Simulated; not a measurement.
**Eu2TiO4: density, localisation and related maps**

```yaml
crystal:
  lattice:
    - [3.91039, 0.00000, 0.00000]
    - [0.00000, 3.91039, 0.00000]
    - [0.00000, 0.00000, 12.36575]
  atoms:
    - { symbol: Eu, position: [0.00000, 0.00000, 0.35572] }
    - { symbol: Eu, position: [0.50000, 0.50000, 0.85572] }
    - { symbol: Eu, position: [0.50000, 0.50000, 0.14428] }
    - { symbol: Eu, position: [0.00000, 0.00000, 0.64428] }
    - { symbol: O, position: [0.00000, 0.00000, 0.16437] }
    - { symbol: O, position: [0.50000, 0.50000, 0.66437] }
    - { symbol: O, position: [0.50000, 0.50000, 0.33563] }
    - { symbol: O, position: [0.00000, 0.00000, 0.83563] }
    - { symbol: O, position: [0.00000, 0.50000, 0.00000] }
    - { symbol: O, position: [0.50000, 0.00000, 0.50000] }
    - { symbol: O, position: [0.50000, 0.00000, 0.00000] }
    - { symbol: O, position: [0.00000, 0.50000, 0.50000] }
    - { symbol: Ti, position: [0.00000, 0.00000, 0.00000] }
    - { symbol: Ti, position: [0.50000, 0.50000, 0.50000] }
```

Space group I4/mmm; a structure from a database of computed crystals, not necessarily the ambient phase; no Hubbard U on the f states and no spin–orbit coupling; spin-polarised.

Method: DFT PBE, scalar-relativistic, plane waves, PAW.

The density is the valence pseudo-density of a PAW calculation; it isn't the true density close to the nuclei.

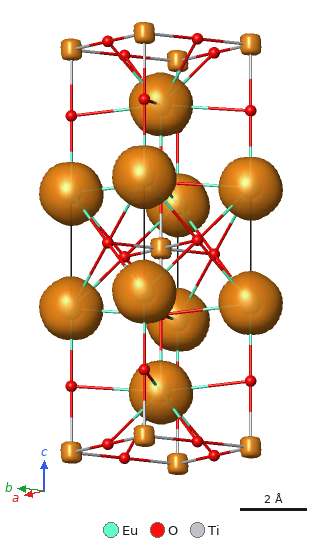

Figure 1. Isosurface of the spin density (up minus down) at +0.15 e/Å³ (orange), seen at an oblique angle. Sticks mark near contacts.

Which atoms carry the moments, and with what signs?

Answer. The spin density sits on Eu: +6.5 μB (×4) in one cell of 14 atoms, with smaller moments on other sites: Ti (up to +0.18 μB): parallel moments (a ferromagnetic arrangement) in this solution. The cell of the calculation (7 atoms) carries 13.9 μB of net spin moment.

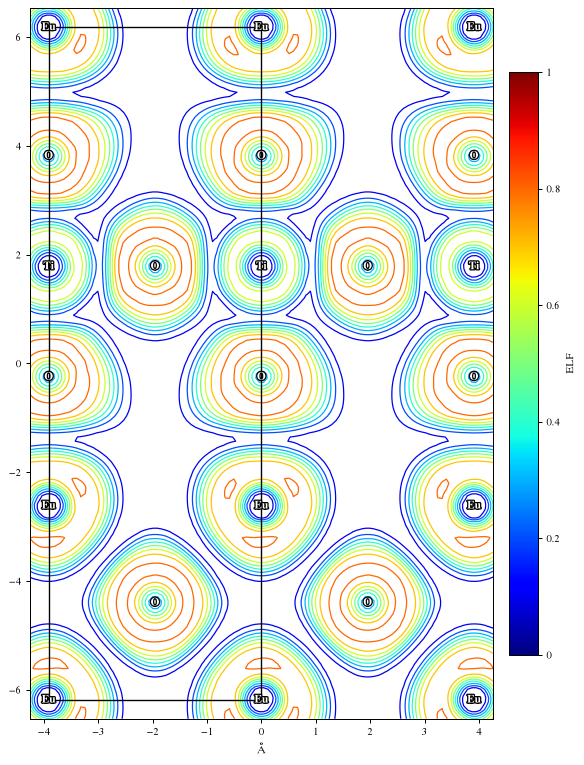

Figure 2. Electron localisation function on the (100) plane of the conventional cell.

What does the map show?

Answer. The section cuts through Eu, O and Ti sites.
Ti–O (1.96 Å): the ELF peaks at about 0.85 in the valence shell of O, 0.6 Å from its nucleus, and is about 0.20 at the midpoint (no shared electron pair shows on this line).
Eu–O (2.37 Å): the ELF peaks at about 0.85 in the valence shell of O, 0.6 Å from its nucleus, and drops to about 0.10 between the two atoms (no shared electron pair shows on this line).
Ti–O (2.03 Å): the ELF peaks at about 0.85 in the valence shell of O, 0.6 Å from its nucleus, and is about 0.20 at the midpoint (no localised pair shows between them).
Eu–O (2.65 Å): the ELF is about 0.10 at the midpoint (no localised pair shows between them).
The features right at Eu and Ti lie inside the PAW spheres, where the map follows smoothed inner orbitals and isn't to be read closely.

Does the calculation make it a metal, or give it a gap?

Answer. It is gapless in this calculation (a metal or semimetal); semilocal functionals without U, or without the true magnetic order, often close the gap of such compounds.

Run time: a run of the PBE cell relaxation behind this (7 atoms in its input) needed 2.2 min (wall time) on 8 threads of Arm Neoverse V2, with a peak memory of 1.4 GiB. Launch command: `dft run input.yaml --threads 8 --pin off --max-ram 14336MiB --backend cpu --events-out ev --progress --plain --runs-dir out`. The host was shared, and the program was a development build.
